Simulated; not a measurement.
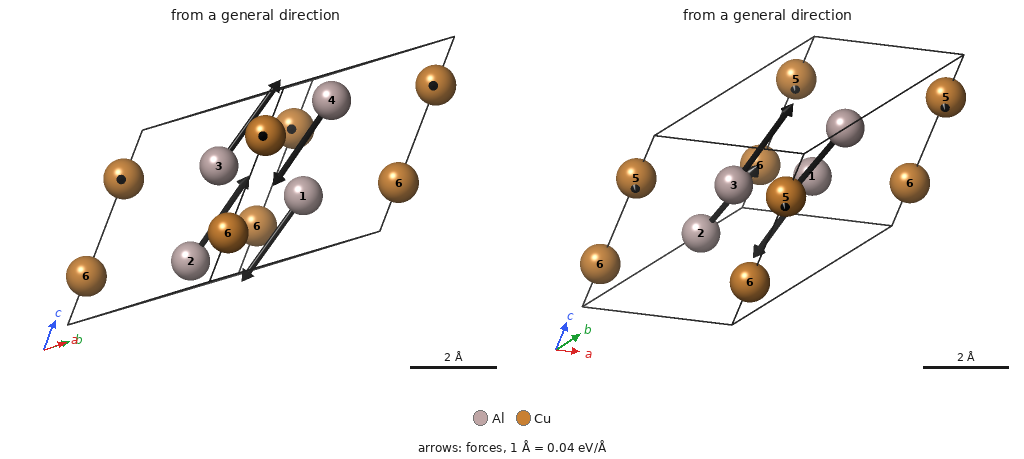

Crystal structure, spheres-only style, seen from two general directions. The box is the cell (the run's own, in a reduced setting); atoms on or close to its faces, edges and corners are drawn wherever they repeat. The arrows are the computed forces on the atoms.

System: Al2Cu. The calculation used an electronic-structure code, DFT PBE, scalar-relativistic, plane waves, PAW, with 420 eV cutoff, k-points about 0.14 Å⁻¹ apart, Gaussian smearing of 0.15 eV, no spin polarisation.

> Do the forces show a relaxed structure?

No. The atoms still feel forces of up to about 0.082 eV/Å, above a usual threshold of 0.01 to 0.03 eV/Å.

> Find the atom with the largest force.

All Al atoms, about 0.082 eV/Å.

Its origin is a structure as deposited in the Crystallography Open Database. The cell was then strained or its atoms displaced on purpose. It went into a calculation with the program.

Time and hardware: the PBE single point behind this (6 atoms in its input) took 1.8 min of wall time on one thread of AMD EPYC 7R43 (Zen 3), with a peak memory of 1.1 GiB. The host was shared, so the time is rough. The program was a development build.
